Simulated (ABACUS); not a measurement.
**Electronic-structure run of Cu**

- system: Cu (1 atom in the cell)
- method: Kohn-Sham DFT of a periodic cell, TM, SG15 ONCV 1.2 PBE, no spin polarisation (ABACUS 3.10.1)

The structure derives from an entry of the Crystallography Open Database. It belongs to a series of runs on one base structure; here: bands on the converged density.

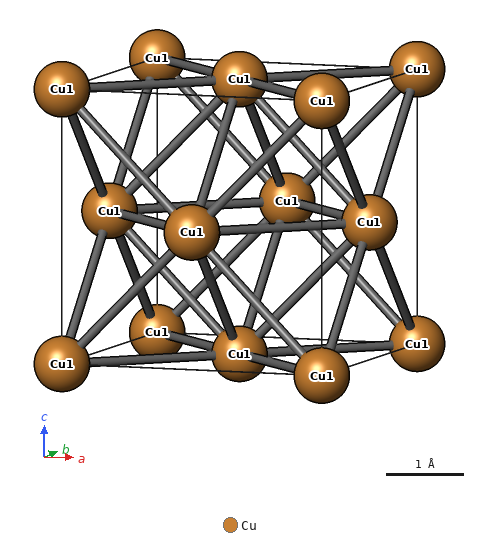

The structure (ball-and-stick view of the cell 4 times as large as that of the calculation, set on its symmetry axes, seen at an oblique angle; atoms are numbered from 1 in the order of the input).

The input:
```
INPUT_PARAMETERS
suffix              Cu
calculation         nscf
basis_type          pw
pseudo_dir          ./
symmetry            -1
dft_functional      MGGA_X_TM+MGGA_C_TM
ecutwfc             106.0
pseudo_rcut         10
nspin               1
nbands              20
ks_solver           dav
smearing_method     fd
smearing_sigma      0.00367493
scf_thr             1e-08
scf_nmax            100
mixing_type         broyden
mixing_beta         0.7
mixing_tau          1
init_chg            file
pw_diag_thr         1e-07
out_band            1
kpar                4
```

File STRU:
```
ATOMIC_SPECIES
Cu 63.5460 Cu_ONCV_PBE-1.2.upf

LATTICE_CONSTANT
1.8897261246

LATTICE_VECTORS
0.0000000000 1.8075000000 1.8075000000
1.8075000000 0.0000000000 1.8075000000
1.8075000000 1.8075000000 0.0000000000

ATOMIC_POSITIONS
Direct

Cu
0.0
1
0.0000000000 0.0000000000 0.0000000000 1 1 1
```

File KPT:
```
K_POINTS
12
Line
0.00000000 0.00000000 0.00000000 10 // G
0.50000000 0.00000000 0.50000000 10 // X
0.50000000 0.25000000 0.75000000 10 // W
0.37500000 0.37500000 0.75000000 10 // K
0.00000000 0.00000000 0.00000000 10 // G
0.50000000 0.50000000 0.50000000 10 // L
0.62500000 0.25000000 0.62500000 10 // U
0.50000000 0.25000000 0.75000000 10 // W
0.50000000 0.50000000 0.50000000 10 // L
0.37500000 0.37500000 0.75000000 1 // K
0.62500000 0.25000000 0.62500000 10 // U
0.50000000 0.00000000 0.50000000 1 // X
```

Command:
```bash
OMP_NUM_THREADS=1 mpirun -np 4 abacus > log
```

Output:
```
ABACUS v3.10.1

               Atomic-orbital Based Ab-initio Computation at UStc

 ------------------------------------------------------------------------------------

 READING GENERAL INFORMATION
                           global_out_dir = OUT.Cu/
                           global_in_card = INPUT
                               pseudo_dir = ./
                              orbital_dir =
                                    DSIZE = 4
                                    GSIZE = 1

 READING UNITCELL INFORMATION
                                    ntype = 1
                  lattice constant (Bohr) = 1.88973
              lattice constant (Angstrom) = 1

 READING ATOM TYPE 1
                               atom label = Cu
                      L=0, number of zeta = 1
                      L=1, number of zeta = 1
                      L=2, number of zeta = 1
             number of atom for this type = 1

                        TOTAL ATOM NUMBER = 1
DIRECT COORDINATES
    atom                   x                   y                   z     mag                  vx                  vy                  vz
taud_Cu1            0.0000000000        0.0000000000        0.0000000000  0.0000        0.0000000000        0.0000000000        0.0000000000

                          Volume (Bohr^3) = 79.7006
                             Volume (A^3) = 11.8104

 Lattice vectors: (Cartesian coordinate: in unit of a_0)
                   +0             +1.8075             +1.8075
              +1.8075                  +0             +1.8075
              +1.8075             +1.8075                  +0
 Reciprocal vectors: (Cartesian coordinate: in unit of 2 pi/a_0)
            -0.276625           +0.276625           +0.276625
            +0.276625           -0.276625           +0.276625
            +0.276625           +0.276625           -0.276625
 The esolver type has been set to : ksdft_pw

                PAO radial cut off (Bohr) = 10

 Read in pseudopotential file is Cu_ONCV_PBE-1.2.upf
                     pseudopotential type = NC
          exchange-correlation functional = PBE
                 nonlocal core correction = 0
                        valence electrons = 19
                                     lmax = 2
                           number of zeta = 0
                     number of projectors = 6
                           L of projector = 0
                           L of projector = 0
                           L of projector = 1
                           L of projector = 1
                           L of projector = 2
                           L of projector = 2
 XC functional updated to : MGGA_X_TM+MGGA_C_TM
          exchange-correlation functional = MGGA_X_TM+MGGA_C_TM
     initial pseudo atomic orbital number = 0

 SETUP THE ELECTRONS NUMBER
            electron number of element Cu = 19
      total electron number of element Cu = 19
            AUTOSET number of electrons:  = 19
                           occupied bands = 10
                                   NBANDS = 20
                                   NLOCAL = 9

%%%%%%%%%%%%%%%%%%%%%%%%%%%%%%%%%%%%%%%%%%%%%%%%%%%%%%%%%%%%%%%%%%%%%%%%%%%%%%%%%%%%%%%%%%%%%%%%%%%%%%%%%%
 Warning: the number of valence electrons in pseudopotential > 11 for Cu: [Ar] 3d10 4s1
 Pseudopotentials with additional electrons can yield (more) accurate outcomes, but may be less efficient.
 If you're confident that your chosen pseudopotential is appropriate, you can safely ignore this warning.
%%%%%%%%%%%%%%%%%%%%%%%%%%%%%%%%%%%%%%%%%%%%%%%%%%%%%%%%%%%%%%%%%%%%%%%%%%%%%%%%%%%%%%%%%%%%%%%%%%%%%%%%%%

 SETUP THE PLANE WAVE BASIS
 energy cutoff for charge/potential (unit:Ry) = 424
            fft grid for charge/potential = [ 32, 32, 32 ]
                        fft grid division = [ 1, 1, 1 ]
        big fft grid for charge/potential = [ 32, 32, 32 ]
                                     nbxx = 32768
                                     nrxx = 32768

 SETUP PLANE WAVES FOR CHARGE/POTENTIAL
                    number of plane waves = 11791
                         number of sticks = 673

 PARALLEL PW FOR CHARGE/POTENTIAL
     PROC   COLUMNS(POT)             PW
        1            673          11791
 --------------- sum -------------------
        1            673          11791
                            number of |g| = 169
                                  max |g| = 38.2607
                                  min |g| = 0

----------- Double Check Mixing Parameters Begin ------------
mixing_type: broyden
mixing_beta: 0.7
mixing_gg0: 1
mixing_gg0_min: 0.1
mixing_ndim: 8
----------- Double Check Mixing Parameters End ------------

 SETUP K-POINTS
                                    nspin = 1
                                   nkstot = 102
K-POINTS DIRECT COORDINATES
 KPOINTS    DIRECT_X    DIRECT_Y    DIRECT_Z  WEIGHT
       1  0.00000000  0.00000000  0.00000000  1.0000
       2  0.05000000  0.00000000  0.05000000  1.0000
       3  0.10000000  0.00000000  0.10000000  1.0000
       4  0.15000000  0.00000000  0.15000000  1.0000
       5  0.20000000  0.00000000  0.20000000  1.0000
       6  0.25000000  0.00000000  0.25000000  1.0000
       7  0.30000000  0.00000000  0.30000000  1.0000
       8  0.35000000  0.00000000  0.35000000  1.0000
       9  0.40000000  0.00000000  0.40000000  1.0000
      10  0.45000000  0.00000000  0.45000000  1.0000
      11  0.50000000  0.00000000  0.50000000  1.0000
      12  0.50000000  0.02500000  0.52500000  1.0000
      13  0.50000000  0.05000000  0.55000000  1.0000
      14  0.50000000  0.07500000  0.57500000  1.0000
      15  0.50000000  0.10000000  0.60000000  1.0000
      16  0.50000000  0.12500000  0.62500000  1.0000
      17  0.50000000  0.15000000  0.65000000  1.0000
      18  0.50000000  0.17500000  0.67500000  1.0000
      19  0.50000000  0.20000000  0.70000000  1.0000
      20  0.50000000  0.22500000  0.72500000  1.0000
      21  0.50000000  0.25000000  0.75000000  1.0000
      22  0.48750000  0.26250000  0.75000000  1.0000
      23  0.47500000  0.27500000  0.75000000  1.0000
      24  0.46250000  0.28750000  0.75000000  1.0000
      25  0.45000000  0.30000000  0.75000000  1.0000
      26  0.43750000  0.31250000  0.75000000  1.0000
      27  0.42500000  0.32500000  0.75000000  1.0000
      28  0.41250000  0.33750000  0.75000000  1.0000
      29  0.40000000  0.35000000  0.75000000  1.0000
      30  0.38750000  0.36250000  0.75000000  1.0000
[... 72 further k points ...]

           k-point number in this process = 26
       minimum distributed K point number = 25

[... K-POINTS CARTESIAN COORDINATES: 26 rows ...]

[... K-POINTS DIRECT COORDINATES: 26 rows ...]

 SETUP PLANE WAVES FOR WAVE FUNCTIONS
     energy cutoff for wavefunc (unit:Ry) = 106
              fft grid for wave functions = [ 32, 32, 32 ]
                    number of plane waves = 1917
                         number of sticks = 199

 PARALLEL PW FOR WAVE FUNCTIONS
     PROC   COLUMNS(POT)             PW
        1            199           1917
 --------------- sum -------------------
        1            199           1917

 SETUP NONLOCAL PSEUDOPOTENTIALS IN PLANE WAVE BASIS
 Cu non-local projectors:
 projector 1 L=0
 projector 2 L=0
 projector 3 L=1
 projector 4 L=1
 projector 5 L=2
 projector 6 L=2
      TOTAL NUMBER OF NONLOCAL PROJECTORS = 18

 Init Non-Local PseudoPotential table :
 Init Non-Local-Pseudopotential done.

                                     npwx = 1480

 -------------------------------------------
 NONSELF-CONSISTENT
 -------------------------------------------
                                 init_chg = file
 try to read charge from file
 Read in the charge density: OUT.Cu//Cu-CHARGE-DENSITY.restart
 try to read kinetic energy density from file
 Read in the kinetic energy density: OUT.Cu//Cu-TAU-DENSITY.restart

 PW ALGORITHM --------------- ION=   1  ELEC=   1--------------------------------
 k(1/102) Iter steps (avg)=11 threshold=1e-07
 k(2/102) Iter steps (avg)=11 threshold=1e-07
 k(3/102) Iter steps (avg)=11 threshold=1e-07
 k(4/102) Iter steps (avg)=21 threshold=1e-07
 k(5/102) Iter steps (avg)=18 threshold=1e-07
 k(6/102) Iter steps (avg)=12 threshold=1e-07
 k(7/102) Iter steps (avg)=11 threshold=1e-07
 k(8/102) Iter steps (avg)=12 threshold=1e-07
 k(9/102) Iter steps (avg)=14 threshold=1e-07
 k(10/102) Iter steps (avg)=32 threshold=1e-07
 k(11/102) Iter steps (avg)=27 threshold=1e-07
 k(12/102) Iter steps (avg)=25 threshold=1e-07
 k(13/102) Iter steps (avg)=18 threshold=1e-07
 k(14/102) Iter steps (avg)=17 threshold=1e-07
 k(15/102) Iter steps (avg)=16 threshold=1e-07
 k(16/102) Iter steps (avg)=15 threshold=1e-07
 k(17/102) Iter steps (avg)=16 threshold=1e-07
 k(18/102) Iter steps (avg)=15 threshold=1e-07
 k(19/102) Iter steps (avg)=16 threshold=1e-07
 k(20/102) Iter steps (avg)=13 threshold=1e-07
 k(21/102) Iter steps (avg)=12 threshold=1e-07
 k(22/102) Iter steps (avg)=16 threshold=1e-07
 k(23/102) Iter steps (avg)=17 threshold=1e-07
 k(24/102) Iter steps (avg)=24 threshold=1e-07
 k(25/102) Iter steps (avg)=28 threshold=1e-07
 k(26/102) Iter steps (avg)=25 threshold=1e-07
[... levels at 26 k points of this process ...]

 Density error is 0.00000000000
                          Error Threshold = 1.00000000000e-07
----------------------------------------------------------
     Energy           Rydberg                 eV
----------------------------------------------------------
 E_KohnSham     -364.7622512197      -4962.8450318954
 E_KS(sigma->0) -364.7622075327      -4962.8444375030
 E_Harris       -364.7622512197      -4962.8450318954
 E_band         -25.4282787410       -345.9694812104
 E_one_elec     -196.0056230768      -2666.7933138850
 E_Hartree      108.0318374045       1469.8485541101
 E_xc           -34.5035003176       -469.4442052644
 E_Ewald        -242.2848778557      -3296.4548780713
 E_entropy(-TS) -0.0000873740        -0.0011887848
 E_descf        0.0000000000         0.0000000000
 E_exx          0.0000000000         0.0000000000
 E_Fermi        1.4333967384         19.5023631374
----------------------------------------------------------

 charge density convergence is achieved
 final etot is -4962.8450319 eV
 EFERMI = 19.502363137 eV

 STATE ENERGY(eV) AND OCCUPATIONS    NSPIN == 1
 1/26 kpoint (Cartesian) = 0.0000 0.0000 0.0000 (1459 pws)
       1       -95.3112      0.0196078
       2       -52.7397      0.0196078
       3       -52.7397      0.0196078
       4       -52.7397      0.0196078
       5        8.35864      0.0196078
       6        14.5567      0.0196078
       7        14.5567      0.0196078
       8        14.5567      0.0196078
       9        15.3723      0.0196078
      10        15.3723      0.0196078
      11        39.8085        0.00000
      12        42.7174        0.00000
      13        42.7174        0.00000
      14        42.7174        0.00000
      15        44.8737        0.00000
      16        44.8737        0.00000
      17        44.8737        0.00000
      18        48.2397        0.00000
      19        53.9389        0.00000
      20        53.9389        0.00000

 2/26 kpoint (Cartesian) = 0.0000 0.027663 0.0000 (1459 pws)
       1       -95.3108      0.0196078
       2       -52.7421      0.0196078
       3       -52.7406      0.0196078
       4       -52.7406      0.0196078
       5        8.47842      0.0196078
       6        14.5203      0.0196078
       7        14.5854      0.0196078
       8        14.5854      0.0196078
       9        15.3396      0.0196078
      10        15.3854      0.0196078
      11        39.3923        0.00000
      12        41.4761        0.00000
      13        41.4761        0.00000
      14        42.1397        0.00000
      15        45.5477        0.00000
      16        46.1721        0.00000
      17        46.1721        0.00000
      18        48.7091        0.00000
      19        51.5835        0.00000
      20        54.1641        0.00000

 3/26 kpoint (Cartesian) = 0.0000 0.055325 0.0000 (1451 pws)
       1       -95.3095      0.0196078
       2       -52.7491      0.0196078
       3       -52.7434      0.0196078
       4       -52.7434      0.0196078
       5        8.83381      0.0196078
       6        14.4154      0.0196078
       7        14.6707      0.0196078
       8        14.6707      0.0196078
       9        15.2470      0.0196078
      10        15.4236      0.0196078
      11        38.5286        0.00000
      12        39.6311        0.00000
      13        39.6311        0.00000
      14        40.9152        0.00000
      15        47.1803        0.00000
      16        47.2354        0.00000
      17        48.1800        0.00000
      18        48.1800        0.00000
      19        51.4110        0.00000
      20        54.8490        0.00000

 4/26 kpoint (Cartesian) = 0.0000 0.082988 0.0000 (1447 pws)
       1       -95.3076      0.0196078
       2       -52.7600      0.0196078
       3       -52.7477      0.0196078
       4       -52.7477      0.0196078
       5        9.41122      0.0196078
       6        14.2537      0.0196078
       7        14.8093      0.0196078
       8        14.8093      0.0196078
       9        15.1132      0.0196078
      10        15.4832      0.0196078
      11        37.6277        0.00000
      12        37.8208        0.00000
      13        37.8208        0.00000
      14        39.5017        0.00000
      15        44.1963        0.00000
      16        49.3479        0.00000
      17        50.2397        0.00000
      18        50.2397        0.00000
      19        53.3429        0.00000
      20        56.0166        0.00000

 5/26 kpoint (Cartesian) = 0.0000 0.11065 0.0000 (1463 pws)
       1       -95.3051      0.0196078
       2       -52.7737      0.0196078
       3       -52.7532      0.0196078
       4       -52.7532      0.0196078
       5        10.1799      0.0196078
       6        14.0530      0.0196078
       7        14.9775      0.0196078
       8        14.9948      0.0196078
       9        14.9948      0.0196078
      10        15.5588      0.0196078
      11        36.1291        0.00000
      12        36.1291        0.00000
      13        36.8304        0.00000
      14        37.8203        0.00000
      15        41.5397        0.00000
      16        51.8898        0.00000
      17        52.2620        0.00000
      18        52.2620        0.00000
      19        55.4884        0.00000
      20        56.6715        0.00000

 6/26 kpoint (Cartesian) = 0.0000 0.13831 0.0000 (1475 pws)
       1       -95.3024      0.0196078
       2       -52.7888      0.0196078
       3       -52.7593      0.0196078
       4       -52.7593      0.0196078
       5        11.0692      0.0196078
       6        13.8343      0.0196078
       7        14.9207      0.0196078
       8        15.2165      0.0196078
       9        15.2165      0.0196078
      10        15.6431      0.0196078
      11        34.5965        0.00000
      12        34.5965        0.00000
      13        35.5515        0.00000
      14        36.1714        0.00000
      15        39.7906        0.00000
      16        54.2485        0.00000
      17        54.2485        0.00000
      18        54.7467        0.00000
      19        57.1586        0.00000
      20        57.5500        0.00000

[... levels at 20 further k points ...]

 --------------------------------------------
 !FINAL_ETOT_IS -4962.845031895417 eV
 --------------------------------------------

 Output bands in file: OUT.Cu/BANDS_1.dat
```

Standard output:
```
ABACUS v3.10.1

               Atomic-orbital Based Ab-initio Computation at UStc

 dft_functional readin is: MGGA_X_TM+MGGA_C_TM
 dft_functional in pseudopot file is: PBE
 Please make sure this is what you need

%%%%%%%%%%%%%%%%%%%%%%%%%%%%%%%%%%%%%%%%%%%%%%%%%%%%%%%%%%%%%%%%%%%%%%%%%%%%%%%%%%%%%%%%%%%%%%%%%%%%%%%%%
 Warning: the number of valence electrons in pseudopotential > 11 for Cu: [Ar] 3d10 4s1
 Pseudopotentials with additional electrons can yield (more) accurate outcomes, but may be less efficient.
 If you're confident that your chosen pseudopotential is appropriate, you can safely ignore this warning.
%%%%%%%%%%%%%%%%%%%%%%%%%%%%%%%%%%%%%%%%%%%%%%%%%%%%%%%%%%%%%%%%%%%%%%%%%%%%%%%%%%%%%%%%%%%%%%%%%%%%%%%%%

 UNIFORM GRID DIM        : 32 * 32 * 32
 UNIFORM GRID DIM(BIG)   : 32 * 32 * 32
func,idMGGA_X_TM 540
func,idMGGA_C_TM 251
 ---------------------------------------------------------
 ---------------------------------------------------------
 SPIN    KPOINTS         PROCESSORS  THREADS
 1       102             4           4
 ---------------------------------------------------------
 Use plane wave basis
 ---------------------------------------------------------
 ELEMENT NATOM       XC
 Cu      1
 ---------------------------------------------------------
 Initial plane wave basis and FFT box
 ---------------------------------------------------------
 -------------------------------------------
 NONSELF-CONSISTENT :
 -------------------------------------------
 START CHARGE      : file
 ITER       ETOT/eV          EDIFF/eV         DRHO         DKIN     TIME/s
 DA1     -4.96284503e+03   0.00000000e+00   0.0000e+00   0.0000e+00   7.01
```

Summary:

| quantity | value |
| --- | --- |
| outcome | converged |
| space group (tolerance 0.01 Å) | Fm-3m (225) |
| electrons treated | 19 |
| Fermi energy of the self-consistent step | 17.518 eV |
| hardware | 4 threads of AMD EPYC (Zen 5), 16 GiB of memory available, shared host |
| wall time | 7.3 s (CPU time 29 s) |
| peak memory | 0.36 GiB |
